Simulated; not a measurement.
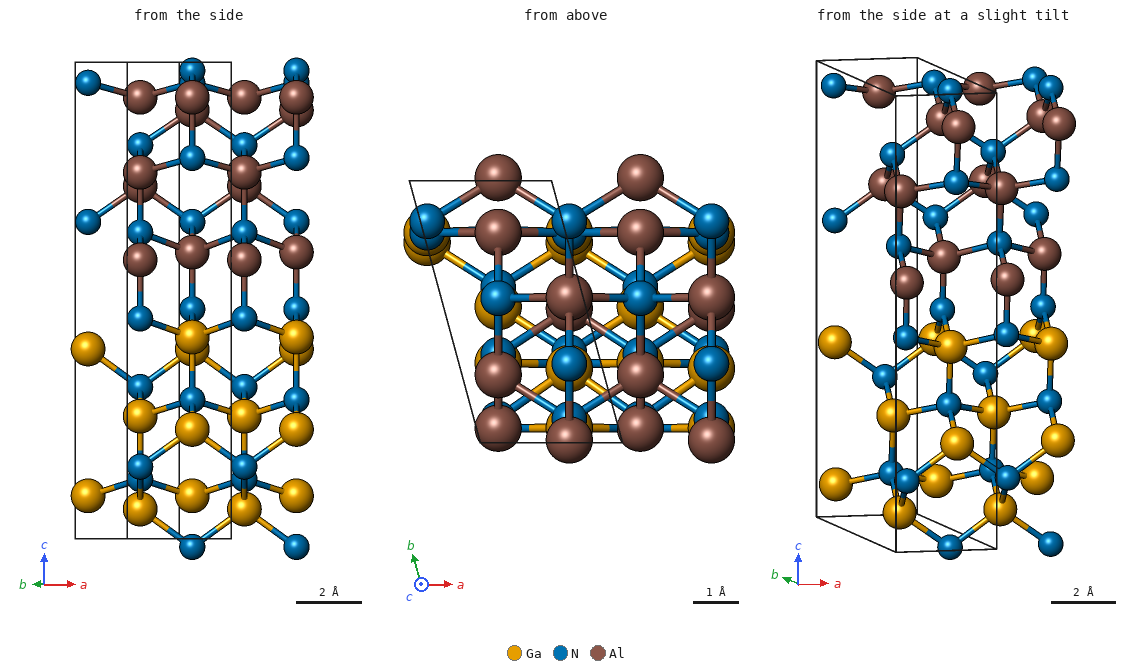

A ball-and-stick picture of a periodic stack of two materials, seen from the side, from above and from the side at a slight tilt; the box is the simulation cell in a reduced setting, and 2×1 cells are drawn in the plane (a layer on the cell's face shows at both ends).

Question: Which materials form the stack, and in what orientation?

Answer: GaN (1 0 1) (P6_3mc, 12 atoms) and AlN (1 0 1) (P6_3mc, 12 atoms).

Question: Give the in-plane cell and the period of the stack.

Answer: The in-plane vectors are 3.22 and 6.15 Å long, those of GaN, to which AlN is strained; the stack repeats after 14.7 Å.

The atoms and the stacking vector were relaxed with the program, DFT PBE, scalar-relativistic, plane waves, PAW, the in-plane cell held. The two parents, named as they started, are listed structures, not always the stable forms, and thin layers can change their stacking on relaxation.

Run time: the PBE cell relaxation behind this (24 atoms in its input) took 3 min of wall time on 4 threads of AMD EPYC 9R45 (Zen 5), with a peak memory of 1.6 GiB. The host was shared with other jobs. The program was a development build.
